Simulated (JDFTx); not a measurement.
# Energy of CuI along an even scaling of the cell

System: CuI (F-43m, 2 atoms in the cell).
Method: Kohn-Sham DFT of a periodic cell, PBEsol, PseudoDojo-SR-PBEsol-0.4.1-standard, no spin polarisation (JDFTx 1.7.0 (patched build)).

The 7 runs differ only in the geometry, by an even scaling of the cell at fixed fractional positions. The structure derives from an entry of the Crystallography Open Database.

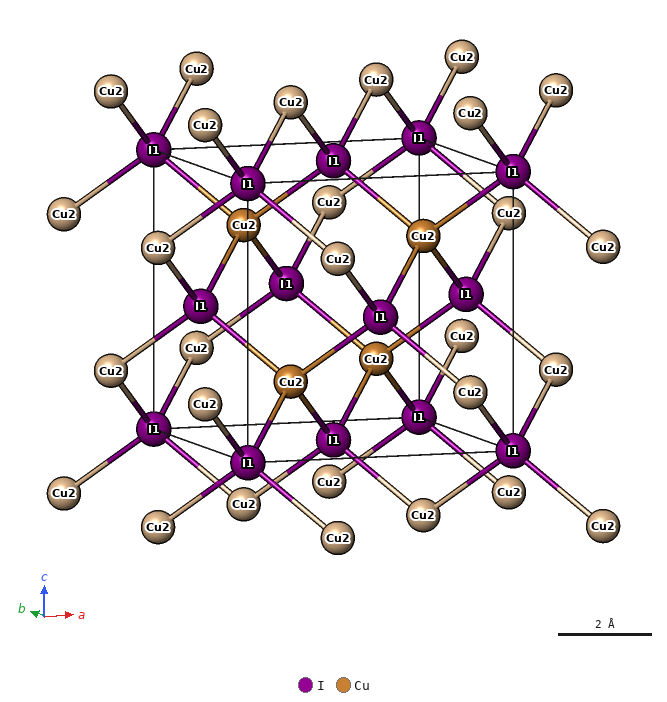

Figure 1. The structure of run 4 (ball-and-stick view of the cell 4 times as large as that of the calculation, set on its symmetry axes, seen slightly off an axis; neighbours outside the cell are drawn fainter; atoms are numbered from 1 in the order of the input). An atom can appear more than once, as a periodic image.

**Input of run 4**
```
lattice \
    0.0000000000     3.0315000000     3.0315000000 \
    3.0315000000     0.0000000000     3.0315000000 \
    3.0315000000     3.0315000000     0.0000000000
latt-scale 1.889726124626 1.889726124626 1.889726124626
coords-type Lattice
ion I      0.0000000000     0.0000000000     0.0000000000 1
ion Cu     0.7500000000     0.7500000000     0.7500000000 1

ion-species pseudo/I.upf
ion-species pseudo/Cu.upf
elec-cutoff 46 368
elec-ex-corr gga-PBEsol
kpoint-folding 8 8 8
elec-smearing Fermi 0.0018374661
elec-n-bands 19
electronic-SCF nIterations 100 energyDiffThreshold 1e-09
electronic-minimize nIterations 30 energyDiffThreshold 1e-7
forces-output-coords Cartesian

dump-name run.$VAR
dump End Ecomponents EigStats BandEigs Kpoints Forces Stress ElecDensity Dtot KEdensity
```

Command:
```bash
jdftx -c 2 -i CuI.in -o CuI.out
```

Run 3 differs from it as follows:
```diff
-    0.0000000000     3.0315000000     3.0315000000 \
-    3.0315000000     0.0000000000     3.0315000000 \
-    3.0315000000     3.0315000000     0.0000000000
+    0.0000000000     3.0111537494     3.0111537494 \
+    3.0111537494     0.0000000000     3.0111537494 \
+    3.0111537494     3.0111537494     0.0000000000
```

**Results, with one run withheld**

| run | volume per atom (Å³) | free energy per atom, from the lowest run given (meV) | pressure (GPa) | gap on the mesh (eV) |
| --- | --- | --- | --- | --- |
| 1 | 26.188 | 0.00 | 0.26 | 1.14 |
| 2 | 26.745 | 0.83 | −0.74 | 1.08 |
| 3 | 27.302 | ? | ? | ? |
| 4 | 27.859 | 11.95 | −2.41 | 0.98 |
| 5 | 28.417 | 21.47 | −3.09 | 0.93 |
| 6 | 28.974 | 33.21 | −3.68 | 0.89 |
| 7 | 29.531 | 46.89 | −4.20 | 0.85 |

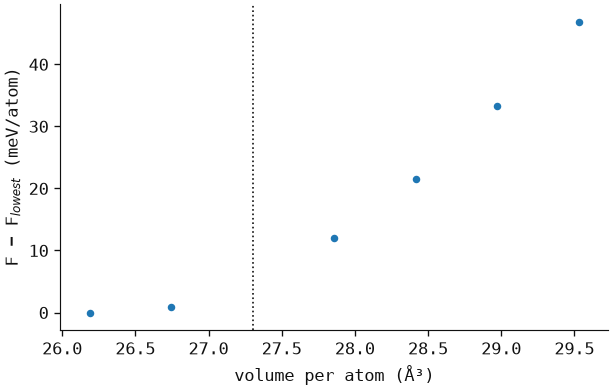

Figure 2. Free energy per atom of the runs given; the dotted line marks run 3.

What should run 3 give?

A cubic polynomial in V^(−2/3) (the Birch–Murnaghan form), fitted to the 6 runs given, misses them by at most 0.01 meV per atom. With x = V^(−2/3) − 0.10868 Å⁻², it reads F = 12.727 − 5908.3 x + 6.6388e+05 x² + 3.5161e+06 x³ (meV per atom). At run 3 it gives 4.95 meV per atom, and the run itself gives 4.95. The slope of the fit gives a pressure −dF/dV of −1.62 GPa there, and the run prints −1.63 GPa. The fit has its minimum at 26.332 Å³ per atom, where V d²F/dV² gives 49 GPa: the bulk modulus at this level, since symmetry fixes the shape and the positions. The gap on the mesh goes, without turning, from 1.14 eV in run 1 to 0.85 eV in run 7; run 3 has 1.03 eV. These are gaps of this functional on this mesh, which can miss the band edges; they aren't the measured gap.

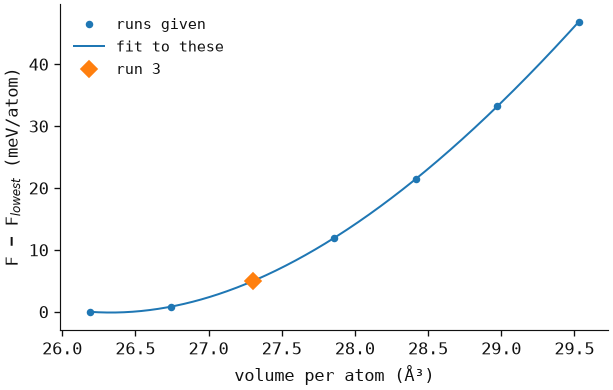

Figure 3. The fit and the withheld run.

**Some lines of the output (run 3)**
```
[...]
unit cell volume = 368.49
     Etot =     -197.1094289006796316
        F =     -197.1094289130558082
	HOMO-LUMO gap: +0.037878
	Optical gap  : +0.037878 at state 0 ( [ +0.000000 +0.000000 +0.000000 ] spin 0 )
```

Timing: 7 timed runs behind this (PBEsol equation of state; inputs of 2 atoms) took 95 s to 3 min of wall time each (median 1.9 min), on 2 threads of Intel Xeon Platinum 8375C (Ice Lake). The hosts were shared with other jobs, which can slow a run.
